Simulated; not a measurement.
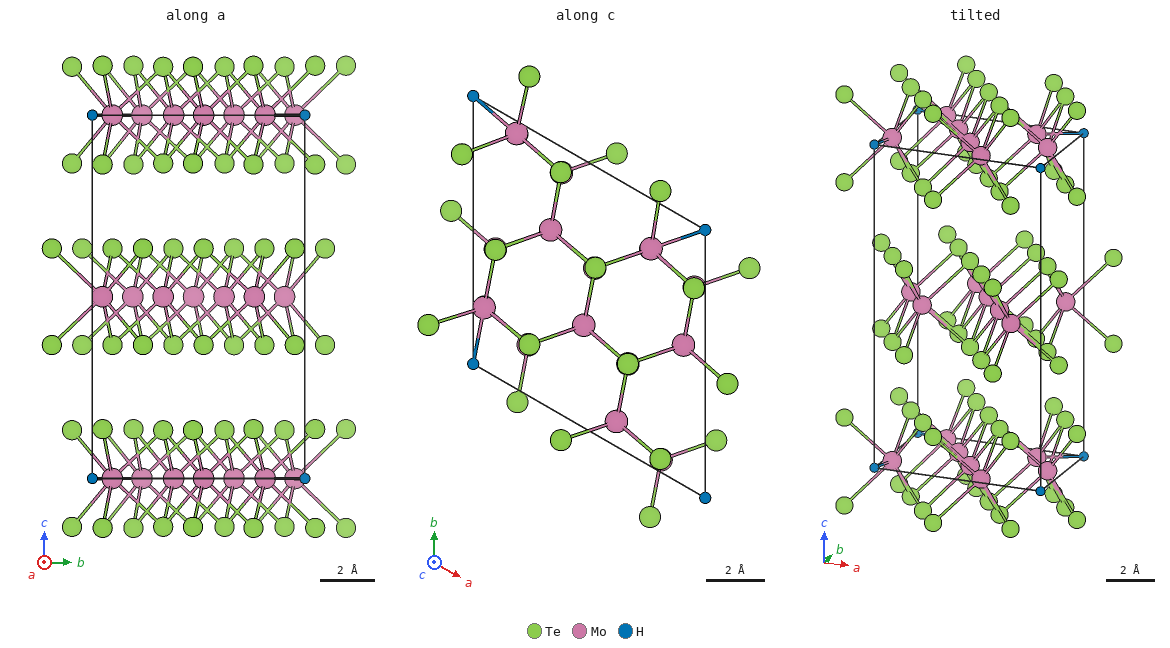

We look at a ball-and-stick model of the crystal along the a axis, along the c axis and slightly off an axis. The simulation cell is outlined; an atom on or near a face, edge or corner is repeated at each equivalent position. Some atoms of the next cells are drawn as well.

Caption:

Formula: Te28Mo14H. Within 0.01 Å the space group is P-6 (No. 174), primitive hexagonal. Cell content 28 Te, 14 Mo, 1 H; Z = 1. Te bonds to three Mo in a trigonal pyramidal arrangement at about 2.7 Å. H bonds to three Mo in a trigonal planar arrangement at about 2.0 Å. The bonds build Te2Mo and Te14Mo7H layers parallel to (001).

Starting structure: a structure listed in the Materials Project, repeated into a supercell with a point defect put in. The atoms were relaxed in a fixed cell with the program, DFT PBE+D3(BJ), scalar-relativistic, plane waves, PAW.

The PBE+D3(BJ) relaxation behind this (43 atoms in its input) needed 1.7 min (wall time) on 4 threads of Intel Xeon 6975P-C (Granite Rapids), with a peak memory of 6.4 GiB. The host was shared, so the time is rough. The program was a development build.
